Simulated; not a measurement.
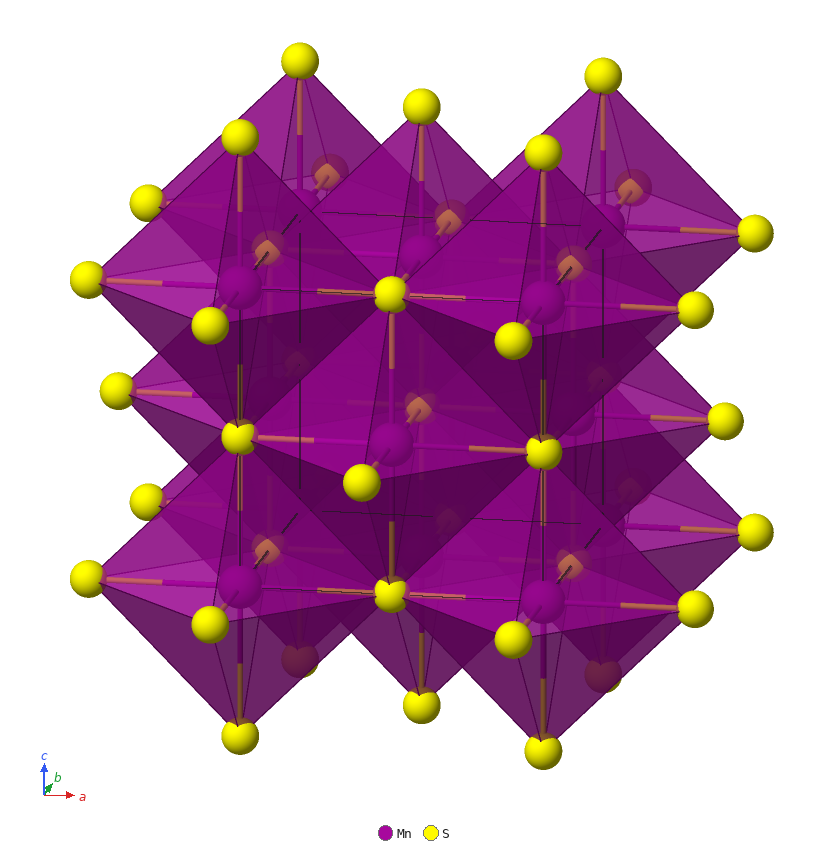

MnS, rock salt (NaCl type), space group Fm-3m (No. 225), a = 5.209 Å, b = 5.209 Å, c = 5.209 Å, α = 90.00°, β = 90.00°, γ = 90.00°. A polyhedral rendering, viewed slightly off an axis. One conventional unit cell is framed, with atoms on its boundary repeated. Some neighbours outside the box are added. This one geometry was run with eight functionals. The cell is a structure as deposited in the Crystallography Open Database.

Alike in all runs: unnamed code; potentials built-in PAW; cutoff 420 eV; k mesh 5 × 5 × 5 on the run's cell of 2 atoms; occupations fermi-dirac, width 0.05 eV; collinear spin, ferromagnetic start; no spin-orbit coupling.

| level | pressure (GPa) | gap (eV) |
| --- | --- | --- |
| HF | ? | ? |
| B3LYP5 | 5.7 | 1.09 |
| HSE03 | 2.0 | 0.72 |
| B3LYP | 5.5 | 1.08 |
| HSE06 | 1.9 | 0.94 |
| PBE0 | 1.9 | 1.64 |
| HSEsol | -0.8 | 0.85 |
| PBEsol0 | -0.8 | 1.55 |

What does HF give?

Answer. Pressure 14.9 GPa; gap 9.16 eV. That is the highest pressure of all.

Order the levels by the equilibrium volume that these pressures point to, smallest first.

Answer. PBEsol0 and HSEsol (-0.8 GPa), HSE06 and PBE0 (1.9 GPa), HSE03 (2.0 GPa), B3LYP (5.5 GPa), B3LYP5 (5.7 GPa), HF (14.9 GPa). A higher pressure at one volume points to a larger equilibrium volume, as long as the bulk moduli are alike; rows a few tenths of a GPa apart can't be told apart.

Gaps are the least found on the k-mesh or band path.

Notes on single rows: HF: the pressure holds a Pulay correction of +1.0 GPa for the finite cutoff.

Caveat: the magnetic or orbital state may not be the lowest; the k mesh misses the band edges, so the gap on the mesh is wider than the one along the path; a cell with one magnetic atom can't hold antiferromagnetic order, which such compounds often take; rows whose functional differs from that of their potentials carry a shift in pressure and volume, which can reorder them.

Cost: 8 timed runs behind this (inputs of 2 atoms) needed 1.8 to 3.7 min of wall time each (median 3.3 min), on 2 threads of various Arm Neoverse and Intel Xeon processors. Of these: HSEsol band structure, 1.8 min; HF band structure, 2.4 min; B3LYP band structure, 3.3 min; PBEsol0 band structure, 3.4 min; PBE0 band structure, 3.5 min; HSE03 band structure, 3.7 min. Launch command: `dft run input.yaml --threads 2 --pin off --max-ram 5632MiB --backend cpu --events-out ev --progress --plain --runs-dir out`. Each time covers all that its run computed. The hosts were shared, and the program was a development build.
